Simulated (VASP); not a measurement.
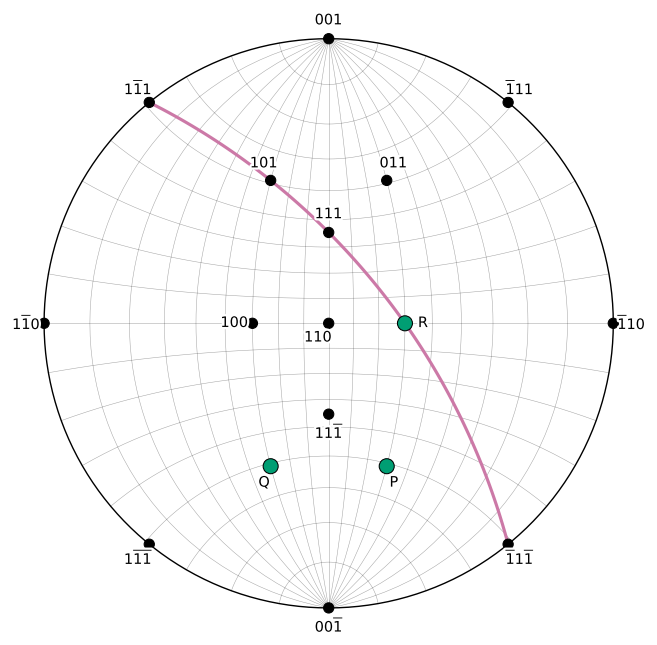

Crystal: TbCd2, an entry of the Crystallography Open Database, as set up for an electronic-structure calculation. Stereographic projection of plane normals (upper hemisphere) centred on (1 1 0). Geometry calculated from the standardised cell; symmetry tolerance 0.002 Å.

a = 4.905 Å, b = 4.905 Å, c = 3.450 Å, α = 90.00°, β = 90.00°, γ = 120.00°.

### Index the poles marked P, Q, R.

P is (0 1 −1), in four indices (0 1 −1 −1), 56.9° from the centre; Q is (1 0 −1), in four indices (1 0 −1 −1), 56.9° from the centre; R is (0 1 0), in four indices (0 1 −1 0), 30.0° from the centre.

### Which zone does the coloured great circle trace?

The zone [1 0 −1]: its poles satisfy h − l = 0.

### What is the angle between the normals of (−1 1 −1) and (0 0 1), and what are their d_hkl = 1/|g|?

140.9°; d = 2.678 Å and 3.450 Å.

The PBE single point behind this (3 atoms in its input) took 12 min on one MPI rank of Intel Xeon Platinum 8259CL (Skylake/Cascade Lake). Launch command: `mpirun -np 1 vasp_std > vasp.out`. The host was shared, so the time is rough.
